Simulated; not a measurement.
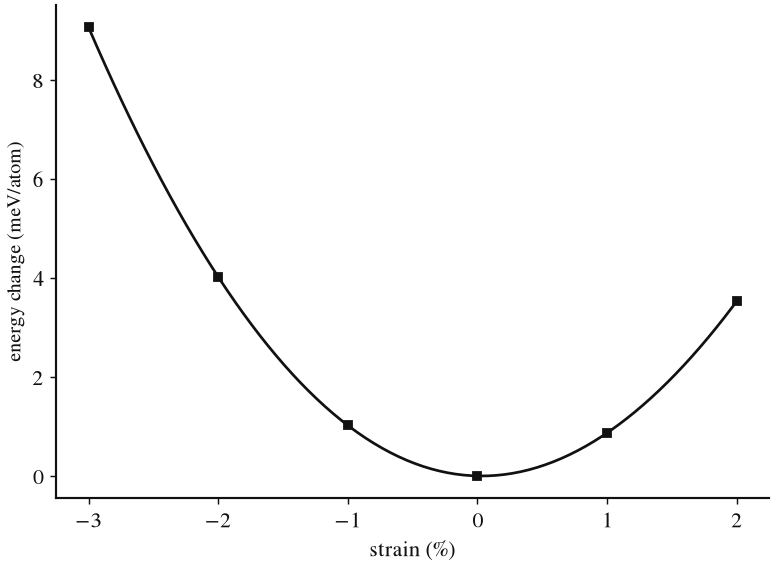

The plot gives the computed energy change against strain for GaSb, space group P6_3mc (No. 186).

The given structure:
```yaml
crystal:
  lattice:
    - [4.37980, 0.00000, 0.00000]
    - [-2.18990, 3.79302, 0.00000]
    - [0.00000, 0.00000, 7.21620]
  atoms:
    - { symbol: Ga, position: [0.66667, 0.33333, 0.50035] }
    - { symbol: Ga, position: [0.33333, 0.66667, 0.00035] }
    - { symbol: Sb, position: [0.66667, 0.33333, 0.87455] }
    - { symbol: Sb, position: [0.33333, 0.66667, 0.37455] }
```

Method: energy, stress and cell of a relaxed crystal along a series of strains, atoms and what the cell freedom names relaxed within the symmetry; stress is positive in compression; plane waves with PAW datasets, Γ-centred k mesh; energies extrapolated to zero smearing. Level: PBE, no spin polarisation.

wave cutoff 420 eV; k mesh 12×12×8; occupations Gaussian; smearing width 0.1 eV; strain kind stretch along c with a and b held; cell freedom cell held, only c stretched.

From this curve and the settings, what does the calculation give for the c/a, stress xx and stress zz at the same points?

The c/a rises from 1.5982 at strain −3 % to 1.6806 at 2 %. The stress xx falls from 0.62 GPa at strain −3 % to −0.34 GPa at 2 %, and changes sign near 0 %. The stress zz falls from 3.26 GPa at strain −3 % to −1.88 GPa at 2 %, and changes sign near 0 %.

| strain (%) | c/a | stress xx (GPa) | stress zz (GPa) |
| --- | --- | --- | --- |
| −3 | 1.5982 | 0.62 | 3.26 |
| −2 | 1.6147 | 0.38 | 2.14 |
| −1 | 1.6311 | 0.17 | 1.06 |
| 0 | 1.6476 | −0.02 | 0.02 |
| 1 | 1.6641 | −0.19 | −0.96 |
| 2 | 1.6806 | −0.34 | −1.88 |

Note: the gap is small or closes, and spin-orbit coupling could change it.

Wall-clock times with 4 atoms in the input: PBE single point, 40 s; PBE relaxation (5 runs), 2.2 to 3.7 min each. They ran on one thread of Arm Neoverse V2. Launch command: `dft run input.yaml --threads 1 --pin off --max-ram 2560MiB --backend cpu --events-out ev --progress --plain --runs-dir out`. This isn't a like-for-like benchmark. The hosts were shared, and the program was a development build.
